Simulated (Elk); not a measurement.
# Na2S: density-of-states calculation

- system: Na2S (Fm-3m, 3 atoms in the cell)
- method: DFT, LDA (Perdew-Wang), all-electron APW+lo, core hole, Dirac cores, scalar-relativistic bands, no spin polarisation (Elk 11.2.3 (patched build))

The structure derives from an entry of the Crystallography Open Database. It belongs to a series of runs on one base structure; here: hole of 0.5 electron in 1s of atom 1 (Na).

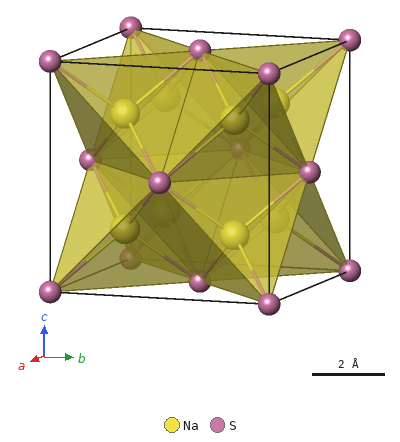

The structure (polyhedral view of the cell 4 times as large as that of the calculation, set on its symmetry axes, seen slightly off an axis; polyhedra are completed across the faces of the cell). An atom can appear more than once, as a periodic image.

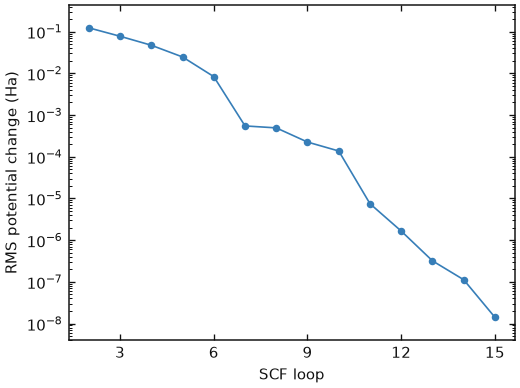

Convergence of the self-consistent field: RMS potential change against the SCF loop. The residual falls at every step.

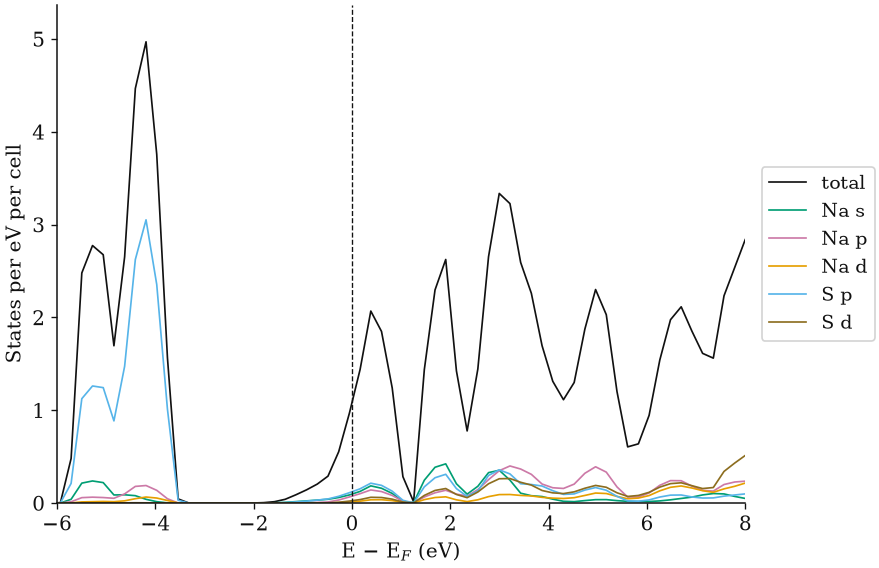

Density of states (resolved by atom and angular momentum inside the muffin-tin spheres), with energies from the Fermi level.

These pictures come from the run below.

### The input (elk.in)
```
tasks
  0
  10

xctype
  3

rgkmax
  7.0

gmaxvr
  12.0

lmaxapw
  8

lmaxo
  6

lmaxi
  3

nrmtscf
  1.5

nempty
  10

epspot
  1e-06

epsengy
  1e-05

maxscl
  120

lradstp
  4

swidth
  0.001

sppath
  './'

avec
  0.00000000000 6.18601846896 6.18601846896
  6.18601846896 0.00000000000 6.18601846896
  6.18601846896 6.18601846896 0.00000000000

atoms
  3
  'Na_h1.in'
  1
  0.250000000000 0.250000000000 0.250000000000   0.000 0.000 0.000
  'Na.in'
  1
  0.750000000000 0.750000000000 0.750000000000   0.000 0.000 0.000
  'S.in'
  1
  0.000000000000 0.000000000000 0.000000000000   0.000 0.000 0.000

ngridk
  6 6 6

wplot
  150 100 1
  -0.45 0.75
```

Launched with:
```bash
OMP_NUM_THREADS=1 elk
```

### Standard output
```
┌─────────────────────────────────┐
│ Elk code version 11.2.3 started │
└─────────────────────────────────┘

┌──────────────────┐
│ Current task : 0 │
└──────────────────┘

Info(findsymcrys): atomic basis shift (lattice) :
  0.7500000000      0.7500000000      0.7500000000
See GEOMETRY.OUT for new atomic positions

┌───────────────────┐
│ Current task : 10 │
└───────────────────┘

Info(writedos):
 Total density of states written to TDOS.OUT

 Partial density of states written to PDOS_Sss_Aaaaa.OUT
 for all species and atoms

 Spin-quantisation axis :    0.000000000       0.000000000       1.000000000

 Eigenvalues of a random matrix symmetrised with the site
 symmetries in the Yₗₘ basis written to ELMIREP.OUT for all
 species and atoms. Degenerate eigenvalues correspond to
 irreducible representations of each site symmetry group

 Interstitial density of states written to IDOS.OUT

 Fermi energy is at zero in plots

 DOS units are states/Hartree/unit cell

┌──────────────────┐
│ Elk code stopped │
└──────────────────┘
```

### INFO.OUT (set-up, first and last loops)
```
┌─────────────────────────┐
│ Elk code version 11.2.3 │
└─────────────────────────┘

All units are atomic (Hartree, Bohr, etc.)

┌─────────────────────────────────────────────────┐
│ Ground-state run starting from atomic densities │
└─────────────────────────────────────────────────┘

Lattice vectors :
   0.000000000       6.186018469       6.186018469
   6.186018469       0.000000000       6.186018469
   6.186018469       6.186018469       0.000000000

Reciprocal lattice vectors :
 -0.5078537462      0.5078537462      0.5078537462
  0.5078537462     -0.5078537462      0.5078537462
  0.5078537462      0.5078537462     -0.5078537462

Unit cell volume      :    473.4385662
Brillouin zone volume :   0.5239332643

Muffin-tin inner radius fraction :   0.1000000000E-01

Nuclei treated as point charges

Species : 1 (Na_h1)
 parameters loaded from : Na_h1.in
 name : sodium
 nuclear charge    :   -11.00000000
 electronic charge :    11.00000000
 atomic mass :    41907.78703
 muffin-tin radius :    2.420000000
 number of radial points in muffin-tin :    597
 inner part over the whole radius :   0.9953561802E-02
 number on inner part of muffin-tin    :    421
 approximate nuclear radius :   0.5574345702E-04
 number of mesh points to nuclear radius :    189
 atomic positions (lattice), magnetic fields (Cartesian) :
  1 :   0.00000000  0.00000000  0.00000000    0.00000000  0.00000000  0.00000000

Species : 2 (Na)
 parameters loaded from : Na.in
 name : sodium
 nuclear charge    :   -11.00000000
 electronic charge :    11.00000000
 atomic mass :    41907.78703
 muffin-tin radius :    2.420000000
 number of radial points in muffin-tin :    597
 inner part over the whole radius :   0.9953561802E-02
 number on inner part of muffin-tin    :    421
 approximate nuclear radius :   0.5574345702E-04
 number of mesh points to nuclear radius :    189
 atomic positions (lattice), magnetic fields (Cartesian) :
  1 :   0.50000000  0.50000000  0.50000000    0.00000000  0.00000000  0.00000000

Species : 3 (S)
 parameters loaded from : S.in
 name : sulphur
 nuclear charge    :   -16.00000000
 electronic charge :    16.00000000
 atomic mass :    58450.91931
 muffin-tin radius :    2.420000000
 number of radial points in muffin-tin :    597
 inner part over the whole radius :   0.9417846376E-02
 number on inner part of muffin-tin    :    421
 approximate nuclear radius :   0.6195814986E-04
 number of mesh points to nuclear radius :    198
 atomic positions (lattice), magnetic fields (Cartesian) :
  1 :   0.75000000  0.75000000  0.75000000    0.00000000  0.00000000  0.00000000

Total number of atoms per unit cell :    3
Total muffin-tin volume :    178.0967367
 ratio of muffin-tin to unit cell volume :   0.3761770786

Spin treatment :
 spin-unpolarised

Number of Bravais lattice symmetries :   48
Number of crystal symmetries         :   24
Crystal has no inversion symmetry
Complex Hermitian eigensolver will be used

k-point grid :      6     6     6
k-point offset :    0.000000000       0.000000000       0.000000000
k-point set is reduced with full crystal symmetry group
Total number of k-points :       22

Muffin-tin radius times maximum |G+k| :    7.000000000
 using average radius
Maximum |G+k| for APW functions       :    2.892561983
Maximum (1/2)|G+k|²                   :    4.183457414
Maximum |G| for potential and density :    12.00000000
Constant for pseudocharge density :    7
 order of it for each species :   14  14  14
 order of it for pair densities of each species (exact exchange by exxq0 0: 14) :   10  10  10
Radial integration step length :    4

G-vector grid sizes :     35    35    35
Number of G-vectors :    13803

Maximum angular momentum used for
 APW functions            :    8
 outer part of muffin-tin :    6
 inner part of muffin-tin :    3

Total nuclear charge    :   -38.00000000
Total core charge       :    13.50000000
Total valence charge    :    24.50000000
Total excess charge     :    0.000000000
Total electronic charge :    38.00000000

Effective Wigner radius, rₛ :    1.438126676

Number of empty states         :     30
Total number of valence states :     43
Total number of core states    :     14

Third-order local-orbitals added for an l without core states : T
Total number of local-orbitals :     57

Exchange-correlation functional :      3     0     0
 Perdew-Wang/Ceperley-Alder, Phys. Rev. B 45, 13244 (1992)
 gradient requirement :    0
 local density approximation (LDA)

Smearing type :    3
 Fermi-Dirac
Smearing width :   0.1000000000E-02
Effective electronic temperature (K) :    315.7750248

Mixing type :    3
 Broyden mixing, J. Phys. A: Math. Gen. 17, L317 (1984)

Kohn-Sham potential initialised from atomic data

┌──────────────────────────────┐
│ Self-consistent loop started │
└──────────────────────────────┘

┌─────────────────┐
│ Loop number : 1 │
└─────────────────┘

Energies :
 Fermi                       :     0.65861411570502E-01
 sum of occupied eigenvalues :     -380.39355340829
 electron kinetic            :      703.77633257470
 core electron kinetic       :      583.47181014201
 Coulomb                     :     -1355.6201055307
 Coulomb potential           :     -1013.5944891624
 nuclear-nuclear             :     -125.74888072163
 electron-nuclear            :     -1449.3202656301
 Hartree                     :      219.44904082108
 Madelung                    :     -848.82286094947
 xc potential                :     -70.575396820574
 exchange                    :     -47.668568426242
 correlation                 :     -2.8773176709117
 electron entropic           :    -0.18974777359012E-03
 total energy                :     -702.38984880090

Charges :
 core                        :    13.50000000
 valence                     :    24.50000000
 interstitial                :    2.572421846
 muffin-tins (core leakage)
  species : 1 (Na_h1)
   atom 1                    :    9.777009867     ( -0.2589067005E-06)
  species : 2 (Na)
   atom 1                    :    10.16659127     ( -0.3452089308E-06)
  species : 3 (S)
   atom 1                    :    15.48397702     (  0.1465784381E-04)
 total in muffin-tins        :    35.42757815
 total calculated charge     :    37.99995231
 total charge                :    38.00000000
 error                       :   0.4769274142E-04

┌─────────────────┐
│ Loop number : 2 │
└─────────────────┘

Energies :
 Fermi                       :     0.66522206262954E-01
 sum of occupied eigenvalues :     -380.35822856951
 electron kinetic            :      703.16654967320
 core electron kinetic       :      583.07915277631
 Coulomb                     :     -1355.6019325072
 Coulomb potential           :     -1013.6148613859
 nuclear-nuclear             :     -125.74888072163
 electron-nuclear            :     -1449.2623244124
 Hartree                     :      219.40927262677
 Madelung                    :     -848.79450181426
 xc potential                :     -69.909916856758
 exchange                    :     -47.665799736196
 correlation                 :     -2.8771610290560
 electron entropic           :    -0.19069636318216E-03
 total energy                :     -702.97853429565

Charges :
 core                        :    13.50000000
 valence                     :    24.50000000
 interstitial                :    2.578439584
 muffin-tins (core leakage)
  species : 1 (Na_h1)
   atom 1                    :    9.778302779     ( -0.2589067010E-06)
  species : 2 (Na)
   atom 1                    :    10.16743620     ( -0.3452089339E-06)
  species : 3 (S)
   atom 1                    :    15.47582143     (  0.1467586362E-04)
 total in muffin-tins        :    35.42156042
 total calculated charge     :    37.99995229
 total charge                :    38.00000000
 error                       :   0.4770915717E-04

RMS change in Kohn-Sham potential (target) :   0.1233498905     (  0.1000000000E-05)
Absolute change in total energy (target)   :   0.5886854947     (  0.1000000000E-04)

[... loops left out ...]

┌──────────────────┐
│ Loop number : 15 │
└──────────────────┘

Energies :
 Fermi                       :     0.12679322230650
 sum of occupied eigenvalues :     -378.03989495690
 electron kinetic            :      703.16793238557
 core electron kinetic       :      583.52074438606
 Coulomb                     :     -1354.9791825719
 Coulomb potential           :     -1014.6207667341
 nuclear-nuclear             :     -125.74888072163
 electron-nuclear            :     -1446.9630193356
 Hartree                     :      217.73271748526
 Madelung                    :     -847.66879920490
 xc potential                :     -66.587060608393
 exchange                    :     -47.552670962901
 correlation                 :     -2.8702393586030
 electron entropic           :    -0.22898753808888E-03
 total energy                :     -702.23438949541

Charges :
 core                        :    13.50000000
 valence                     :    24.50000000
 interstitial                :    2.861296552
 muffin-tins (core leakage)
  species : 1 (Na_h1)
   atom 1                    :    9.843191240     ( -0.2589066999E-06)
  species : 2 (Na)
   atom 1                    :    10.20736155     ( -0.3452089343E-06)
  species : 3 (S)
   atom 1                    :    15.08815065     (  0.1473185876E-04)
 total in muffin-tins        :    35.13870345
 total calculated charge     :    37.99994980
 total charge                :    38.00000000
 error                       :   0.5019815462E-04

RMS change in Kohn-Sham potential (target) :   0.1410314658E-07 (  0.1000000000E-05)
Absolute change in total energy (target)   :   0.8934615835E-05 (  0.1000000000E-04)

Convergence targets achieved

┌──────────────────┐
│ Loop number : 16 │
└──────────────────┘

Energies :
 Fermi                       :     0.12679323140386
 sum of occupied eigenvalues :     -378.03989513849
 electron kinetic            :      703.16793247410
 core electron kinetic       :      583.52074442069
 Coulomb                     :     -1354.9791826029
 Coulomb potential           :     -1014.6207667267
 nuclear-nuclear             :     -125.74888072163
 electron-nuclear            :     -1446.9630194050
 Hartree                     :      217.73271752382
 Madelung                    :     -847.66879923952
 xc potential                :     -66.587060885896
 exchange                    :     -47.552670966262
 correlation                 :     -2.8702393587179
 electron entropic           :    -0.22898754166105E-03
 total energy                :     -702.23438944129

Charges :
 core                        :    13.50000000
 valence                     :    24.50000000
 interstitial                :    2.861296550
 muffin-tins (core leakage)
  species : 1 (Na_h1)
   atom 1                    :    9.843191243     ( -0.2589067003E-06)
  species : 2 (Na)
   atom 1                    :    10.20736156     ( -0.3452089334E-06)
  species : 3 (S)
   atom 1                    :    15.08815065     (  0.1473185834E-04)
 total in muffin-tins        :    35.13870345
 total calculated charge     :    37.99994980
 total charge                :    38.00000000
 error                       :   0.5019815193E-04

┌──────────────────────────────┐
│ Self-consistent loop stopped │
└──────────────────────────────┘

Wrote STATE.OUT
```

### File EVALCORE.OUT
```
Species :    1 (Na_h1), atom :    1
 n =  1, l =  0, k =  1 :   -39.44980181

Species :    2 (Na), atom :    1
 n =  1, l =  0, k =  1 :   -37.52880374

Species :    3 (S), atom :    1
 n =  1, l =  0, k =  1 :   -87.77296042
 n =  2, l =  0, k =  1 :   -7.435164452
 n =  2, l =  1, k =  1 :   -5.470750429
 n =  2, l =  1, k =  2 :   -5.424471026
```

### File LINENGY.OUT
```
Species : 1 (Na_h1), atom : 1
 APW functions :
  l = 0, energy derivative = 0 :   0.1500000000
  l = 1, energy derivative = 0 :   0.1500000000
  l = 2, energy derivative = 0 :   0.1500000000
  l = 3, energy derivative = 0 :   0.1500000000
  l = 4, energy derivative = 0 :   0.1500000000
  l = 5, energy derivative = 0 :   0.1500000000
  l = 6, energy derivative = 0 :   0.1500000000
  l = 7, energy derivative = 0 :   0.1500000000
  l = 8, energy derivative = 0 :   0.1500000000
 local-orbital functions :
  l.o. = 1, l = 0, energy derivative = 0 :   0.1500000000
  l.o. = 1, l = 0, energy derivative = 1 :   0.1500000000
  l.o. = 2, l = 1, energy derivative = 0 :   0.1500000000
  l.o. = 2, l = 1, energy derivative = 1 :   0.1500000000
  l.o. = 3, l = 0, energy derivative = 0 :   0.1500000000
  l.o. = 3, l = 0, energy derivative = 0 :   -2.161810047
  l.o. = 4, l = 1, energy derivative = 0 :   0.1500000000
  l.o. = 4, l = 1, energy derivative = 0 :   -1.161631936
  l.o. = 5, l = 2, energy derivative = 0 :   0.3000000000
  l.o. = 5, l = 2, energy derivative = 1 :   0.3000000000
  l.o. = 6, l = 1, energy derivative = 0 :   0.1500000000
  l.o. = 6, l = 1, energy derivative = 1 :   0.1500000000
  l.o. = 6, l = 1, energy derivative = 2 :   0.1500000000
  l.o. = 7, l = 2, energy derivative = 0 :   0.3000000000
  l.o. = 7, l = 2, energy derivative = 1 :   0.3000000000
  l.o. = 7, l = 2, energy derivative = 2 :   0.3000000000

Species : 2 (Na), atom : 1
 APW functions :
  l = 0, energy derivative = 0 :   0.1500000000
  l = 1, energy derivative = 0 :   0.1500000000
  l = 2, energy derivative = 0 :   0.1500000000
  l = 3, energy derivative = 0 :   0.1500000000
  l = 4, energy derivative = 0 :   0.1500000000
  l = 5, energy derivative = 0 :   0.1500000000
  l = 6, energy derivative = 0 :   0.1500000000
  l = 7, energy derivative = 0 :   0.1500000000
  l = 8, energy derivative = 0 :   0.1500000000
 local-orbital functions :
  l.o. = 1, l = 0, energy derivative = 0 :   0.1500000000
  l.o. = 1, l = 0, energy derivative = 1 :   0.1500000000
  l.o. = 2, l = 1, energy derivative = 0 :   0.1500000000
  l.o. = 2, l = 1, energy derivative = 1 :   0.1500000000
  l.o. = 3, l = 0, energy derivative = 0 :   0.1500000000
  l.o. = 3, l = 0, energy derivative = 0 :   -1.821478924
  l.o. = 4, l = 1, energy derivative = 0 :   0.1500000000
  l.o. = 4, l = 1, energy derivative = 0 :  -0.8101161325
  l.o. = 5, l = 2, energy derivative = 0 :   0.3000000000
  l.o. = 5, l = 2, energy derivative = 1 :   0.3000000000
  l.o. = 6, l = 1, energy derivative = 0 :   0.1500000000
  l.o. = 6, l = 1, energy derivative = 1 :   0.1500000000
  l.o. = 6, l = 1, energy derivative = 2 :   0.1500000000
  l.o. = 7, l = 2, energy derivative = 0 :   0.3000000000
  l.o. = 7, l = 2, energy derivative = 1 :   0.3000000000
  l.o. = 7, l = 2, energy derivative = 2 :   0.3000000000

Species : 3 (S), atom : 1
 APW functions :
  l = 0, energy derivative = 0 :   0.1500000000
  l = 1, energy derivative = 0 :   0.1500000000
  l = 2, energy derivative = 0 :   0.1500000000
  l = 3, energy derivative = 0 :   0.1500000000
  l = 4, energy derivative = 0 :   0.1500000000
  l = 5, energy derivative = 0 :   0.1500000000
  l = 6, energy derivative = 0 :   0.1500000000
  l = 7, energy derivative = 0 :   0.1500000000
  l = 8, energy derivative = 0 :   0.1500000000
 local-orbital functions :
  l.o. = 1, l = 0, energy derivative = 0 :   0.1500000000
  l.o. = 1, l = 0, energy derivative = 1 :   0.1500000000
  l.o. = 2, l = 1, energy derivative = 0 :   0.1500000000
  l.o. = 2, l = 1, energy derivative = 1 :   0.1500000000
  l.o. = 3, l = 0, energy derivative = 0 :   0.1500000000
  l.o. = 3, l = 0, energy derivative = 0 :  -0.2682002509
  l.o. = 4, l = 2, energy derivative = 0 :   0.3000000000
  l.o. = 4, l = 2, energy derivative = 1 :   0.3000000000
  l.o. = 5, l = 2, energy derivative = 0 :   0.3000000000
  l.o. = 5, l = 2, energy derivative = 1 :   0.3000000000
  l.o. = 5, l = 2, energy derivative = 2 :   0.3000000000
```

### Results in brief

- outcome: converged
- space group (tolerance 0.01 Å): Fm-3m (225)
- total energy: −702.234389 hartree
- Fermi energy: 0.126793 hartree
- hardware: 1 thread of Intel Xeon (Granite Rapids), 32 GiB of memory available, shared host
- wall time: 17 s
- peak memory: 0.07 GiB
